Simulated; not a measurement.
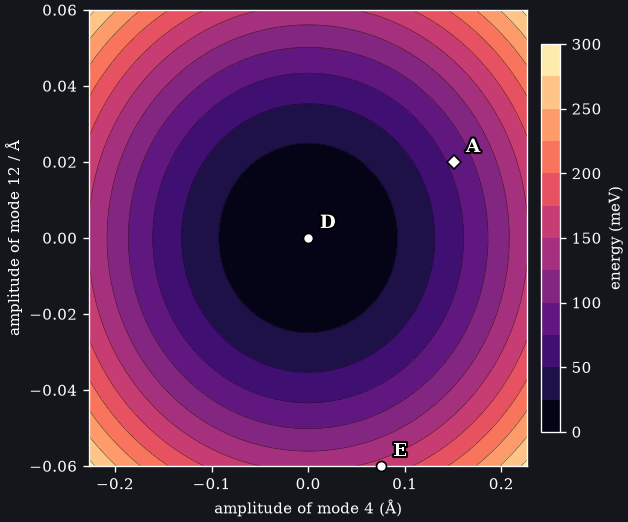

Ge (Fd-3m, No. 227; 4 atoms in the cell). 
- The energy is mapped over two normal modes frozen in (zone-centre modes of the 4-atom cell of this scan, which folds in the wave vector (0, 1/2, 1/2) of the primitive cell).
- Coordinates scanned: (1) amplitude of mode 4 (74 cm⁻¹), largest displacement; (2) amplitude of mode 12 (274 cm⁻¹), largest displacement.
- Nothing is relaxed (the cell and all other modes fixed).
- Grid: 7 × 7 points; 16 points were computed and 33 follow by symmetry.
- Points are written as (first, second).
- Energies: meV per cell, counted from the lowest grid point.
- Computed with an electronic-structure code, DFT PBE, scalar-relativistic, plane waves, PAW. Settings: cutoff 420 eV, k-mesh 12×12×8 in the order of the run's cell vectors, gaussian smearing 0.15 eV, no spin polarisation.

Drawn: filled contours, lettered points. Between grid points the surface is interpolated.

Q: Is D the lowest point of the computed grid?

A: Yes. D, at (0.000 Å, 0.00 Å), has the lowest energy of the grid.

Q: What kind of point is each of A, D: minimum, saddle, maximum or slope?

A: A: on a slope; D: minimum. (In these two coordinates alone; a stationary point may lie a little off the grid point.)

Q: Rank the lettered points by energy, lowest first.

A: D (0 meV), A (82 meV), E (159 meV).

PAW datasets: the set soft_1.

The run behind this (4 atoms in its input) took 37 min of wall time on 2 threads of Arm Neoverse N1. Launch command: `dft run input.yaml --threads 2 --pin off --max-ram 4096MiB --backend cpu --events-out ev --progress --plain --runs-dir out`. The host was shared, and the program was a development build.
